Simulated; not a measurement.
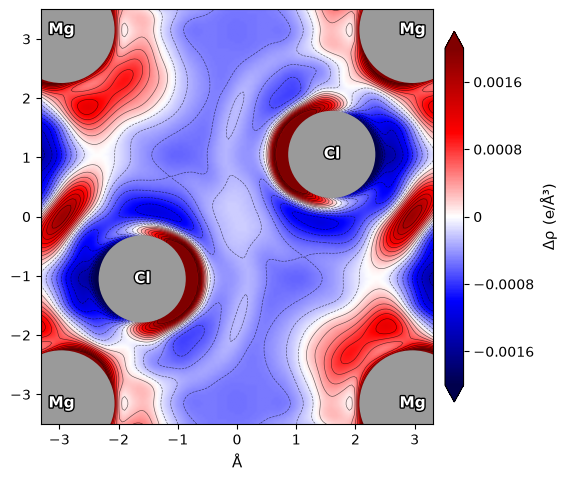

MgCl₂: difference of two self-consistent densities at the same geometry, ρ(HSE06) − ρ(r2SCAN), on the (110) plane of the conventional cell. Grey discs cover the cores, where the PAW densities can't be compared. Cores are masked to 0.9 Å (Mg) and 0.7 Å (Cl).

Space group P-3m1.

Both runs: unnamed code, scalar-relativistic, plane waves and PAW, cutoffs of 420 and 500 eV, same k-points and PAW files (made with PBE).

Question: What differs between the two levels of theory?

Answer: Against r2SCAN, and outside the masked cores, the largest gain lies at the edge of the masked core of Cl, and the largest loss lies at the edge of the masked core of Cl. Bader charges are Mg +1.74 and Cl −0.87 e with r2SCAN and Mg +1.73 and Cl −0.86 e with HSE06. At this volume the pressure is 0 GPa with r2SCAN and roughly 0 GPa with HSE06. The gap on the mesh is 6.39 eV with r2SCAN and 6.94 eV with HSE06.

Cost: of two timed runs behind this (inputs of 3 atoms), the shorter took 18 s of wall time and the longer 2.9 min, on one thread of Intel Xeon 6975P-C (Granite Rapids). The hosts were shared, and the program was a development build.
